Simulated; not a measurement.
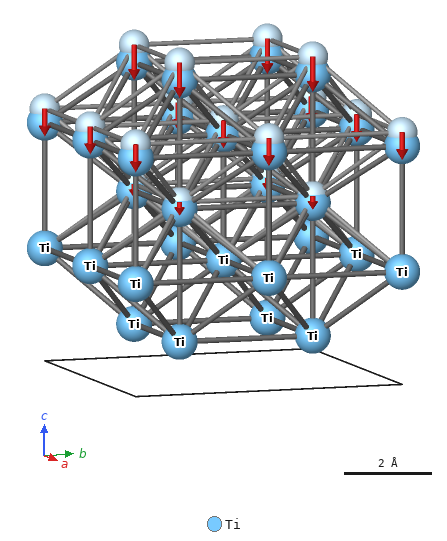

This is a constrained relaxation of a slab of composition Ti (cut from the Im-3m phase). The starting structure is drawn faded, the final one solid; red arrows show the displacements, 2 times their true length.

A ball-and-stick model of the 2 × 2 repeat of the cell, outlined in the plane, without the vacuum, seen slightly off an axis.

Case: clean slab, lower half held. The slab is the (1 0 0) face of Ti. 2 atoms are held fixed.

These are results of an electronic-structure code, DFT r2SCAN, scalar-relativistic, plane waves, PAW, not measurements. Set-up: plane-wave cutoff 500 eV; k-point mesh 9 × 9 × 1; occupations gaussian; smearing width 0.1 eV; no spin polarisation; dipole correction; atoms relaxed in a fixed cell; force threshold 0.03 eV/Å; at most 70 steps.

Describe the change and its energy.

Answer. Over 5 accepted moves (6 points after the start) the energy falls by 52.6 meV per cell of the calculation. Largest force component left free by the constraints: 0.53 eV/Å at the start, 0.016 eV/Å at the end. 1 step only repeated the SCF at the same geometry. The largest move is that of a Ti atom, 0.41 Å along the normal (−c). The cell stays as it was. Some distances before and after: Ti–Ti 3.252 → 2.928 Å, Ti–Ti 3.252 → 2.998 Å, Ti–Ti 3.252 → 3.094 Å, Ti–Ti 2.816 → 2.724 Å. The run took 86 s on 2 threads of Intel(R) Xeon(R) Platinum 8375C CPU @ 2.90GHz (Ice Lake) (shared host), peak memory 1 GiB.
